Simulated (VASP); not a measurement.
MoS2: efg calculation (part 2 of 2)

The same run, continued: MoS2 (R-3m, 3 atoms in the cell); Kohn-Sham DFT of a periodic cell, vdW-DF-cx, VASP PAW PBE potentials, recommended, no spin polarisation (VASP 6.6.1); cutoff 520 eV, 10×10×10 k-mesh, tetrahedron occupations. The structure derives from an entry of the Crystallography Open Database.

Geometry of the input (Å; fractional positions):
```
1.5855  0.9154  6.1150
-1.5855  0.9154  6.1150
0.0000  -1.8308  6.1150
Mo 0.0000  0.0000  0.0000
S  0.2500  0.2500  0.2500
S  0.7500  0.7500  0.7500
```

**Parts of OUTCAR, continued**
```
 Free energy of the ion-electron system (eV)
  ---------------------------------------------------
  ext. energy  EPLUGINS =         0.00000000
  ---------------------------------------------------
  free energy    TOTEN  =       -15.74252246 eV

  energy without entropy =      -15.74252246  energy(sigma->0) =      -15.74252246

 E-fermi :   7.7430     XC(G=0): -10.9291     alpha+bet :-13.5546

 val. band max:        7.6927925241   @ k =   0.1000   0.0000  -0.0000
 cond. band min:       7.5952949799   @ k =  -0.4000   0.4000   0.2000
 fundamental gap:     -0.0974975442
 Fermi energy:         7.7430269777

 k-point     1 :       0.0000    0.0000    0.0000
  band No.  band energies     occupation
      1     -53.9975      2.00000
      2     -28.1102      2.00000
      3     -28.0266      2.00000
      4     -28.0266      2.00000
      5      -7.4501      2.00000
      6      -5.8030      2.00000
      7       0.6160      2.00000
      8       3.4992      2.00000
      9       3.4992      2.00000
     10       5.9338      2.00000
     11       6.4613      2.00000
     12       6.6636      2.00000
     13       6.6636      2.00000
     14       7.4609      2.00000
     15       7.4609      1.73141
     16      11.0962      0.00000
     17      11.0962      0.00000

 k-point     2 :       0.1000    0.0000   -0.0000
  band No.  band energies     occupation
      1     -53.9936      2.00000
      2     -28.1024      2.00000
      3     -28.0655      2.00000
      4     -28.0355      2.00000
      5      -7.2851      2.00000
      6      -5.7765      2.00000
      7       0.8272      2.00000
      8       3.1349      2.00000
      9       3.5887      2.00000
     10       5.7409      2.00000
     11       6.0901      2.00000
     12       6.1514      2.00000
     13       6.5694      2.00000
     14       7.6928      1.06019
     15       7.9748      0.01616
     16      10.6468      0.00000
     17      10.9885      0.00000

 k-point     3 :       0.2000    0.0000   -0.0000
  band No.  band energies     occupation
      1     -53.9835      2.00000
      2     -28.1664      2.00000
      3     -28.0819      2.00000
      4     -28.0585      2.00000
      5      -6.8289      2.00000
      6      -5.6953      2.00000
      7       1.3521      2.00000
      8       2.6140      2.00000
      9       3.7279      2.00000
     10       4.1654      2.00000
     11       5.6704      2.00000
     12       5.9875      2.00000
     13       6.3719      2.00000
     14       8.0513     -0.00929
     15       8.4739      0.00000
     16      10.4643      0.00000
     17      10.8821      0.00000

 k-point     4 :       0.3000    0.0000    0.0000
  band No.  band energies     occupation
      1     -53.9710      2.00000
      2     -28.2888      2.00000
      3     -28.0868      2.00000
      4     -28.0566      2.00000
      5      -6.2363      2.00000
      6      -5.5211      2.00000
      7       1.6471      2.00000
      8       2.4506      2.00000
      9       2.8775      2.00000
     10       3.6509      2.00000
     11       5.2127      2.00000
     12       5.6967      2.00000
     13       6.0010      2.00000
     14       8.6378      0.00000
     15       8.6748      0.00000
     16      10.9628      0.00000
     17      11.0291      0.00000

 k-point     5 :       0.4000    0.0000    0.0000
  band No.  band energies     occupation
      1     -53.9608      2.00000
      2     -28.3862      2.00000
      3     -28.1096      2.00000
      4     -28.0360      2.00000
      5      -5.8757      2.00000
      6      -5.1173      2.00000
      7       1.1240      2.00000
      8       1.9205      2.00000
      9       3.0113      2.00000
     10       3.4530      2.00000
     11       4.6752      2.00000
     12       5.8334      2.00000
     13       5.9756      2.00000
     14       8.6974      0.00000
     15       9.3502      0.00000
     16      11.0766      0.00000
     17      11.6279      0.00000

 [... the levels of 18 k-points are left out ...]

 k-point    24 :       0.4000    0.3000    0.0000
  band No.  band energies     occupation
      1     -53.9640      2.00000
      2     -28.3397      2.00000
      3     -28.1199      2.00000
      4     -28.0424      2.00000
      5      -5.7475      2.00000
      6      -5.5373      2.00000
      7       1.5748      2.00000
      8       2.1839      2.00000
      9       2.9129      2.00000
     10       3.5351      2.00000
     11       4.6922      2.00000
     12       5.0202      2.00000
     13       6.7738      2.00000
     14       8.0699      0.00000
     15       9.0991      0.00000
     16      10.6756      0.00000
     17      12.1671      0.00000

 [... further k-points ...]

------------------------ aborting loop because EDIFF is reached ----------------------------------------

  FORCE on cell =-STRESS in cart. coord.  units (eV):
  Direction    XX          YY          ZZ          XY          YZ          ZX
  --------------------------------------------------------------------------------------
  -------------------------------------------------------------------------------------
  Total        0.8924794      0.8924794      2.4966204      0.0000000      0.0000000      0.0000000
  in kB       26.8527932     26.8527932     75.1179538      0.0000000      0.0000000      0.0000000
  external PRESSURE =      42.9411801 kB  Pullay stress =       0.0000000 kB

 VOLUME and BASIS-vectors are now :
 -----------------------------------------------------------------------------
  energy-cutoff  :      520.00
  volume of cell :       53.25
      direct lattice vectors                 reciprocal lattice vectors
     1.585500000  0.915388852  6.114996667     0.315357931  0.182071986  0.054510796
    -1.585500000  0.915388852  6.114996667    -0.315357931  0.182071986  0.054510796
     0.000000000 -1.830777704  6.114996667     0.000000000 -0.364143973  0.054510796

 POSITION                                       TOTAL-FORCE (eV/Angst)
 -----------------------------------------------------------------------------------
      0.00000      0.00000      0.00000         0.000000     -0.000000     -0.000000
      0.00000      0.00000      4.58625         0.000000      0.000000     -1.002928
      0.00000      0.00000     13.75874         0.000000      0.000000      1.002928
 -----------------------------------------------------------------------------------
    total drift:                               -0.000000     -0.000000      0.000000

  FREE ENERGIE OF THE ION-ELECTRON SYSTEM (eV)
  ---------------------------------------------------
  free  energy   TOTEN  =       -15.7425224596 eV

  energy  without entropy=      -15.7425224596  energy(sigma->0) =      -15.74252246

Total vdW correction in eV:      3.2483130

 Electric field gradients (V/A^2)
---------------------------------------------------------------------
 ion       V_xx      V_yy      V_zz      V_xy      V_xz      V_yz
---------------------------------------------------------------------
   1      52.326    52.326  -104.652    -0.000     0.000    -0.000
   2      25.889    25.889   -51.778     0.000     0.000    -0.000
   3      25.889    25.889   -51.778     0.000     0.000    -0.000
---------------------------------------------------------------------

 Electric field gradients after diagonalization (V/A^2)
 (convention: |V_zz| > |V_xx| > |V_yy|)
----------------------------------------------------------------------
 ion       V_xx      V_yy      V_zz     asymmetry (V_yy - V_xx)/ V_zz
----------------------------------------------------------------------
   1      52.326    52.326  -104.652       0.000
   2      25.889    25.889   -51.778       0.000
   3      25.889    25.889   -51.778       0.000
----------------------------------------------------------------------

           NMR quadrupolar parameters

 Cq : quadrupolar parameter    Cq=e*Q*V_zz/h
 eta: asymmetry parameters     (V_yy - V_xx)/ V_zz
 Q  : nuclear electric quadrupole moment in mb (millibarn)
----------------------------------------------------------------------
 ion       Cq(MHz)       eta       Q (mb)
----------------------------------------------------------------------
   1      -0.253       0.000       1.000
   2      -0.125       0.000       1.000
   3      -0.125       0.000       1.000
----------------------------------------------------------------------
```

**CONTCAR**
```
MoS2
   1.00000000000000
     1.5854999999999999    0.9153888518000000    6.1149966666999997
    -1.5854999999999999    0.9153888518000000    6.1149966666999997
     0.0000000000000000   -1.8307777035999999    6.1149966666999997
  Mo              S
     1     2
Direct
     0.0000000000000000    0.0000000000000000    0.0000000000000000
     0.2500000000000000    0.2500000000000000    0.2500000000000000
     0.7500000000000000    0.7500000000000000    0.7500000000000000

  0.00000000E+00  0.00000000E+00  0.00000000E+00
  0.00000000E+00  0.00000000E+00  0.00000000E+00
  0.00000000E+00  0.00000000E+00  0.00000000E+00
```

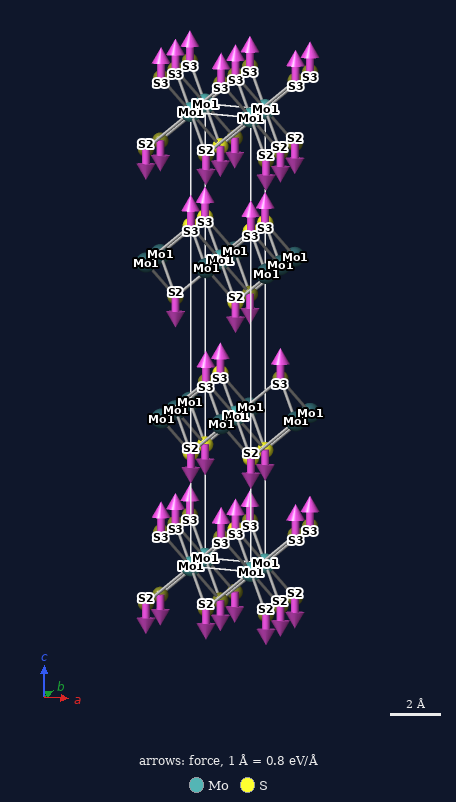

Forces on the atoms as pink arrows (ball-and-stick view of the cell 3 times as large as that of the calculation, set on its symmetry axes, seen slightly off an axis; neighbours outside the cell are drawn fainter; atoms are numbered from 1 in the order of the input). The largest act on S2, S3 (1.00 eV/Å). The geometry is not a stationary point of this energy.

**Key numbers**

```json
{"quantity": "outcome", "value": "converged"}
{"quantity": "space group (tolerance 0.01 Å)", "value": "R-3m (166)"}
{"quantity": "electrons treated", "value": "26"}
{"quantity": "free energy", "value": "−15.7425 eV"}
{"quantity": "Fermi energy of the self-consistent step", "value": "7.743 eV"}
{"quantity": "gap on the k-point mesh", "value": "none (metallic)"}
{"quantity": "pressure", "value": "4.29 GPa"}
{"quantity": "largest force (length of the vector)", "value": "1.003 eV/Å"}
{"quantity": "hardware", "value": "1 thread of Intel Xeon @ 2.50GHz (Skylake/Cascade Lake), 128 GiB of memory available, shared host"}
```
